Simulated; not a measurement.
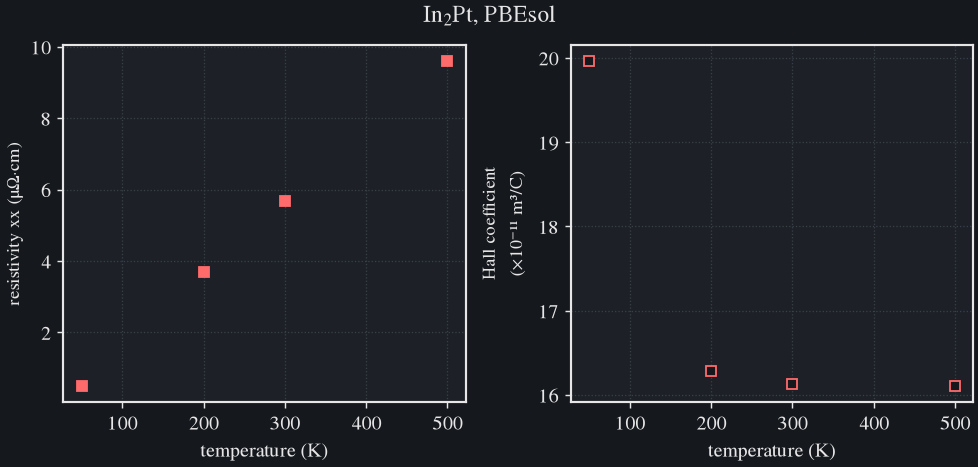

The figure shows the resistivity xx and Hall coefficient against temperature for In₂Pt, space group Fm-3m (No. 225).

Cell as given: a = 4.505 Å, b = 4.505 Å, c = 4.505 Å, α = 60.00°, β = 60.00°, γ = 60.00°; 3 atoms.

Computed with an electronic-structure code: plane-wave density functional theory, PAW datasets, Methfessel-Paxton smearing 0.2 eV: resistivity and Hall coefficient from the Boltzmann equation with scattering by harmonic phonons alone, displaced supercell. Level: PBEsol, no spin polarisation.

PAW set soft_2; wave cutoff 420 eV; k mesh 10×10×10; supercell (2, 2, 2); fine mesh 20×20×20.

The resistivity zz equals the resistivity xx.

The point at temperature 100 K is left out of the plot. What does the calculation give there?

```csv
temperature (K),resistivity xx (μΩ·cm),Hall coefficient (×10⁻¹¹ m³/C)
100,1.606,17.27
```

Keep in mind: no spin-orbit coupling, which matters for these elements; not converged in the fine mesh; small supercell, couplings not converged in it.

The PBEsol phonon run behind this took 77 s of wall time on 8 threads of Intel Xeon 6975P-C (Granite Rapids), with a peak memory of 5.5 GiB. The host was shared with other jobs. The program was a development build.
